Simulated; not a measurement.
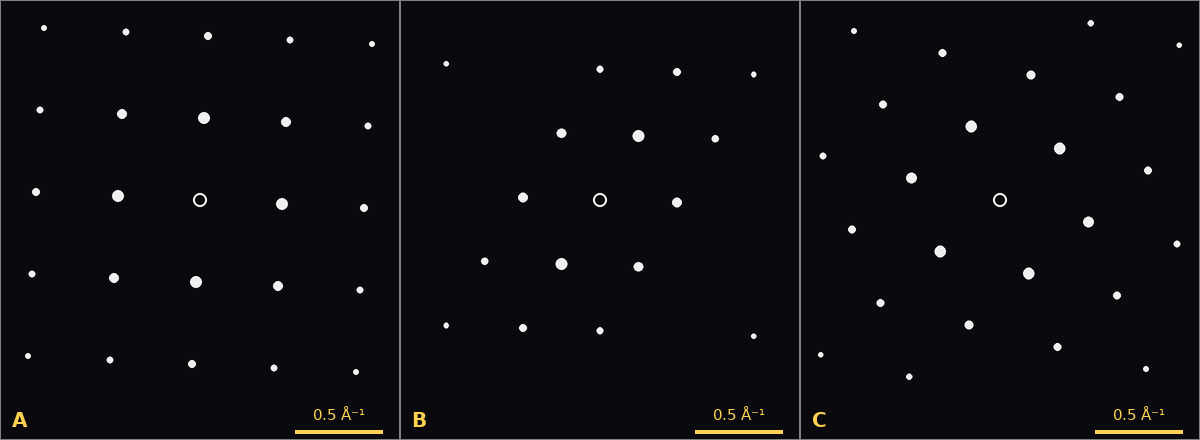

Kinematic electron diffraction patterns (120 kV, B = 0.5 Å², same scale, each along a low-index zone) of three structures of composition V, each relaxed at zero pressure with DFT PBE, scalar-relativistic, plane waves, PAW. The runs are not spin-polarised.

The structures (standard cells):
1. Im-3m (No. 229), a = 2.997 Å, 2 atoms; started from a database entry (measured or computed)
2. Fm-3m (No. 225), a = 3.817 Å, 4 atoms; started from a database entry (measured or computed)
3. I4_1/amd (No. 141), a = 4.655 Å, c = 2.583 Å, 4 atoms; generated start, possibly hypothetical

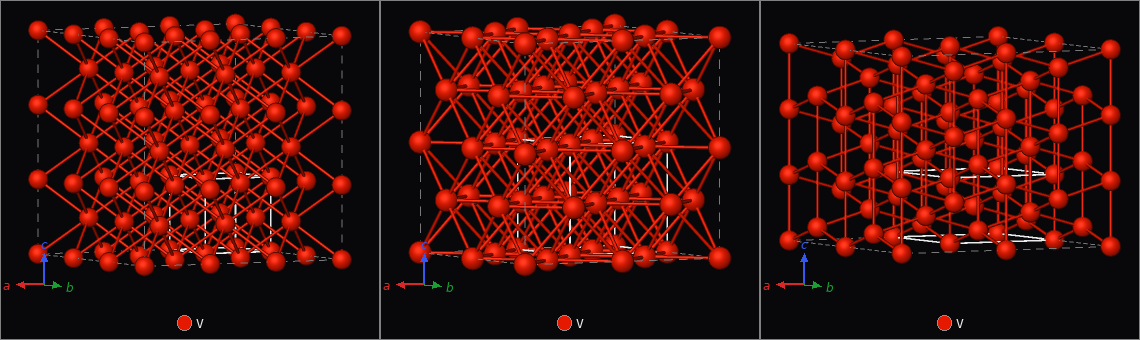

Drawings of the structures 1 to 3, from left to right (each may span several cells).

> Which pattern belongs to which structure, and along which zone?

A is structure 1 along [001] or an equivalent direction: square net of 1 -1 0 at d = 2.12 Å and 1 1 0 at d = 2.12 Å, 90.0° apart. B is structure 3 along [100] or an equivalent direction: centred rectangular net of 0 2 0 at d = 2.33 Å and 0 1 1 at d = 2.26 Å, 61.0° apart (some points of this net are extinct or too weak to see). C is structure 2 along [110] or an equivalent direction: centred rectangular net of -1 1 -1 at d = 2.20 Å and -1 1 1 at d = 2.20 Å, 70.5° apart.

> Which structure lies lowest at this level of theory, and by how much?

Structure 1 (Im-3m, 13.46 Å³ an atom) is the lowest of these; structure 2 (Fm-3m, 13.90 Å³ an atom) lies about 240 meV an atom higher; structure 3 (I4_1/amd, 13.99 Å³ an atom) lies about 470 meV an atom higher. These are static energies at 0 K; other structures, not shown, may lie lower still.

Timing: 3 timed runs behind this (PBE cell relaxation) took 15 s to 3.8 min of wall time each, on one thread (processor not recorded). The program was a development build.
